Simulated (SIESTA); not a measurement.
## NaCl: 7 runs along one coordinate

System: NaCl (Fm-3m, 2 atoms in the cell).
Method: Kohn-Sham DFT of a periodic cell, PBEsol, PseudoDojo 0.4 standard, converted to PSML, no spin polarisation (SIESTA 5.4.2).

The 7 runs differ only in the geometry, by an even scaling of the cell at fixed fractional positions. The structure derives from a Materials Project entry.

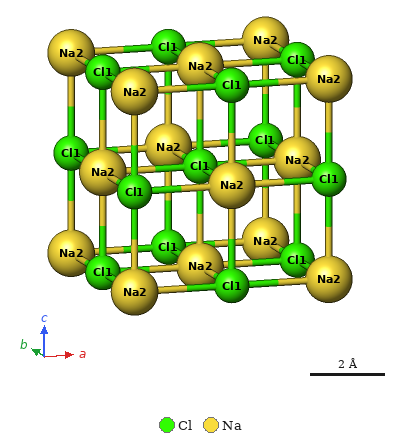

Figure 1. The structure of run 4 (ball-and-stick view of the cell 4 times as large as that of the calculation, set on its symmetry axes, seen slightly off an axis; atoms are numbered from 1 in the order of the input). An atom can appear more than once, as a periodic image.

## Input of run 4
```
SystemName                      NaCl
SystemLabel                     NaCl
NumberOfSpecies                 2
NumberOfAtoms                   2
%block ChemicalSpeciesLabel
  1  17 Cl
  2  11 Na
%endblock ChemicalSpeciesLabel

LatticeConstant                 1.0 Ang
%block LatticeVectors
     0.0000000000     2.7940632177     2.7940632177
     2.7940632177     0.0000000000     2.7940632177
     2.7940632177     2.7940632177     0.0000000000
%endblock LatticeVectors
AtomicCoordinatesFormat         Fractional
%block AtomicCoordinatesAndAtomicSpecies
     0.5000000000     0.5000000000     0.5000000000  1  Cl
     0.0000000000     0.0000000000     0.0000000000  2  Na
%endblock AtomicCoordinatesAndAtomicSpecies

%block kgrid.MonkhorstPack
    8   0   0  0.0
    0   8   0  0.0
    0   0   8  0.0
%endblock kgrid.MonkhorstPack
XC.Functional                   GGA
XC.Authors                      PBEsol
PAO.BasisSize                   DZP
PAO.EnergyShift                 0.003 Ry
Mesh.Cutoff                     800 Ry
OccupationFunction              FD
ElectronicTemperature           0.05 eV
MaxSCFIterations                120
SCF.MustConverge                false
SCF.Mixer.Method                Pulay
SCF.Mixer.Weight                0.25
SCF.Mixer.History               8
SCF.DM.Tolerance                5.0e-05
SCF.H.Tolerance                 1.0e-03 eV
WriteForces                     true
Charge.Mulliken                 end
%block PAO.Basis
  Na 4
  n=2 0 2
    2.925 0.000
  n=3 0 2
    9.500 0.000
  n=2 1 2
    3.442 0.000
  n=3 1 1
    9.500
%endblock PAO.Basis
```

Command:
```bash
siesta < NaCl.fdf > NaCl.out 2>&1
```

Run 5 differs from it as follows:
```diff
-     0.0000000000     2.7940632177     2.7940632177
-     2.7940632177     0.0000000000     2.7940632177
-     2.7940632177     2.7940632177     0.0000000000
+     0.0000000000     2.8125674869     2.8125674869
+     2.8125674869     0.0000000000     2.8125674869
+     2.8125674869     2.8125674869     0.0000000000
```

## Results, with one run withheld

```csv
run,volume per atom (Å³),"free energy per atom, from the lowest run given (meV)",pressure (GPa),gap on the mesh (eV)
1,20.504,10.35,2.38,5.42
2,20.940,5.22,1.62,5.32
3,21.376,1.75,0.94,5.23
4,21.813,0.00,0.36,5.14
5,22.249,?,?,?
6,22.685,0.93,−0.66,4.98
7,23.121,3.29,−1.07,4.91
```

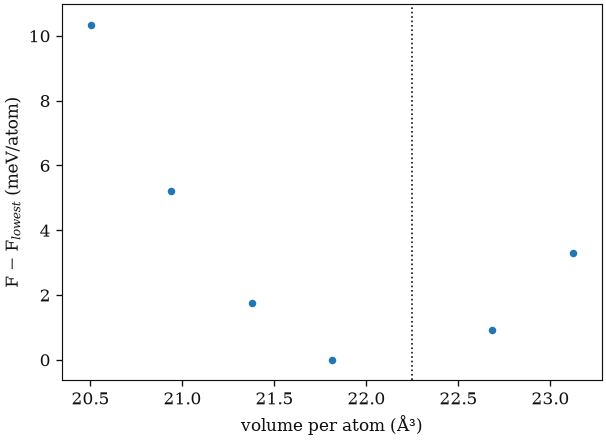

Figure 2. Free energy per atom of the runs given; the dotted line marks run 5.

What should run 5 give?

A cubic polynomial in V^(−2/3) (the Birch–Murnaghan form), fitted to the 6 runs given, misses them by at most 0.04 meV per atom. With x = V^(−2/3) − 0.12851 Å⁻², it reads F = 0.3002 + 784.9 x + 2.5184e+05 x² − 6.6198e+05 x³ (meV per atom). At run 5 it gives −0.23 meV per atom, and the run itself gives −0.23. The slope of the fit gives a pressure −dF/dV of −0.17 GPa there, and the run prints −0.18 GPa. The fit has its minimum at 22.105 Å³ per atom, where V d²F/dV² gives 26.5 GPa: the bulk modulus at this level, since symmetry fixes the shape and the positions. The gap on the mesh goes, without turning, from 5.42 eV in run 1 to 4.91 eV in run 7; run 5 has 5.06 eV. These are gaps of this functional on this mesh, which can miss the band edges; they aren't the measured gap.

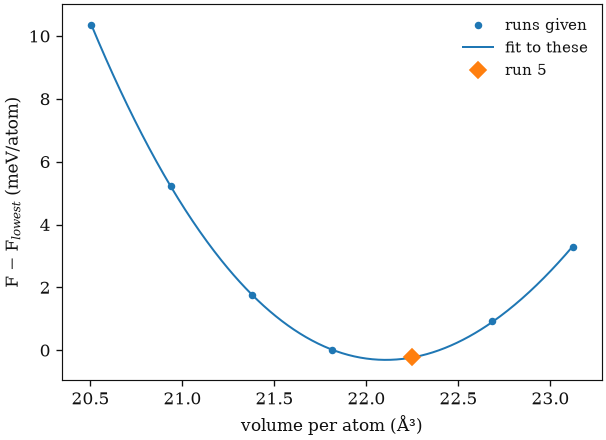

Figure 3. The fit and the withheld run.

## Some lines of the output (run 5)
```
[...]
outcell: Cell volume (Ang**3)        :     44.4978
stepf: Fermi-Dirac step function
siesta: Etot    =     -1690.037511
siesta: FreeEng =     -1690.037511
        iscf     Eharris(eV)        E_KS(eV)     FreeEng(eV)     dDmax    Ef(eV) dHmax(eV)
siesta: E_KS(eV) =            -1690.1499
siesta: E_KS - E_eggbox =     -1690.1499
siesta: Etot    =     -1690.149941
siesta: FreeEng =     -1690.149941
siesta:         Fermi =      -6.754947
siesta: Cell volume =         44.497832 Ang**3
    Orbital volume contribution        =           2.098699 eV
```

Notes: Points of doubt noted for this run: mulliken charges mean little with such far-reaching orbitals. With a small basis of atomic orbitals these values can differ much from converged plane-wave results.

Cost: 7 timed runs behind this (PBEsol single point; inputs of 2 atoms) took 23 to 29 s of wall time each (median 27 s), on one thread of Arm Neoverse V1. The hosts were shared with other jobs, which can slow a run.
